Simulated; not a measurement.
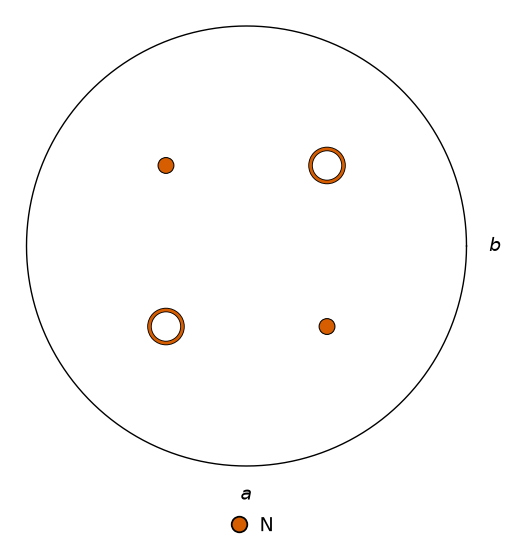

For AlGa3N4, the input geometry of an electronic-structure calculation (not necessarily at equilibrium): directions from one aluminium atom at (0, 0, 0) to its bonded neighbours, in stereographic projection down c (filled: above the plane of the page or in it, open: below). Symmetry computed with spglib at a tolerance of 0.002 Å; standard conventional cell.

Neighbours are counted up to 2.34 Å for N; other elements are left out.

```cif
data_structure
_symmetry_space_group_name_H-M 'P 1'
_symmetry_Int_Tables_number 1
_cell_length_a 4.4717
_cell_length_b 4.4717
_cell_length_c 4.4717
_cell_angle_alpha 90.000
_cell_angle_beta 90.000
_cell_angle_gamma 90.000
_cell_volume 89.42
loop_
_atom_site_label
_atom_site_type_symbol
_atom_site_fract_x
_atom_site_fract_y
_atom_site_fract_z
_atom_site_occupancy
Al1 Al 0.00000 0.00000 0.00000 1
Ga1 Ga 0.50000 0.50000 0.00000 1
Ga2 Ga 0.50000 0.00000 0.50000 1
Ga3 Ga 0.00000 0.50000 0.50000 1
N1 N 0.75571 0.75571 0.24429 1
N2 N 0.75571 0.24429 0.75571 1
N3 N 0.24429 0.75571 0.75571 1
N4 N 0.24429 0.24429 0.24429 1
```

**How many neighbours are there, and at what angles?**

4: 4 N at 1.89 Å. Angles between bonds: 109° (6×).

**What is the site's symmetry in the crystal?**

Point group -43m (Td), order 24: three −4 axes, four threefold axes, six mirror planes. In P-43m, No. 215 this is Wyckoff position 1a.

Run time: the PBE single point behind this (16 atoms in its input) needed 2.2 s of wall time on 4 threads of Intel Xeon Platinum 8488C (Sapphire Rapids), with a peak memory of 0.61 GiB. The command was `dft run input.yaml --threads 4 --pin off --max-ram 5120MiB --backend cpu --events-out ev --progress --plain --runs-dir out`. The host was shared, so the time is rough. The program was a development build.
